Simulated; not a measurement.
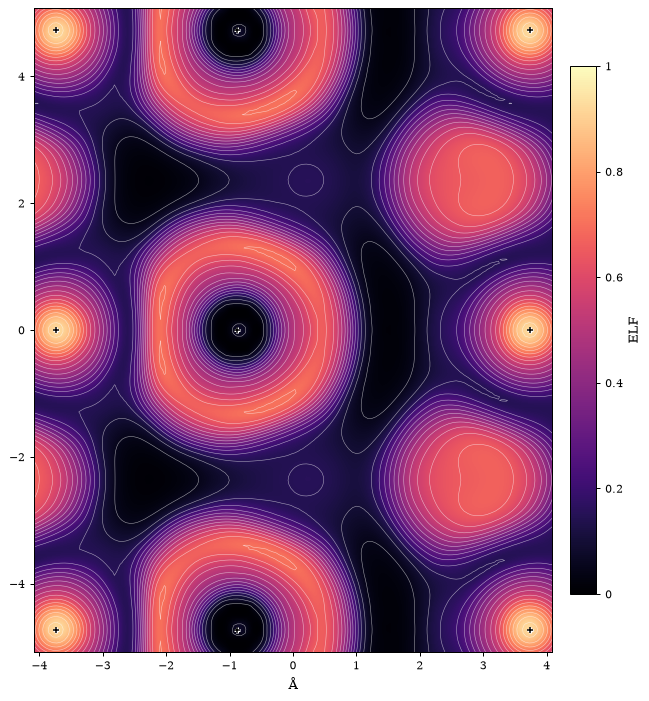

The ELF on a plane through atoms (crosses mark nuclei in the plane).

The calculation used DFT, r2SCAN, plane waves, PAW.

Candidates:
A. FeAsS, a = 5.70 Å, b = 5.64 Å, c = 5.71 Å, α = 90.00°, β = 111.72°, γ = 90.00°. Space group P2₁/c; a cell that goes back to a database of computed crystals (as listed there, or changed since), not necessarily the ambient phase; started from the database structure prototype, which need not be the ambient phase; computed without spin polarisation.
B. CdTe, a = 4.73 Å, b = 4.73 Å, c = 7.48 Å, α = 90.00°, β = 90.00°, γ = 120.01°. Space group P6₃mc; a cell that goes back to a database of computed crystals (as listed there, or changed since), not necessarily the ambient phase; started from the database structure prototype, which need not be the ambient phase; changed on purpose from its base cell (epitaxial xy strain +2.0%).

**Which candidate gave the map?**

Candidate B: CdTe on the (11̄0) plane of the conventional cell, which holds Cd and Te. Cd–Te (2.85 Å): the ELF peaks at about 0.70 in the valence shell of Te, 1.2 Å from its nucleus, and drops to about 0.15 between the two atoms.

Wall-clock times: r2SCAN single point (4 atoms), 14 s on 4 threads of Arm Neoverse V2; r2SCAN relaxation (12 atoms), 2.3 min on 4 threads of AMD EPYC 7R43 (Zen 3). The times give a sense of scale, and aren't a controlled comparison. The hosts were shared, so the times are rough. The program was a development build.
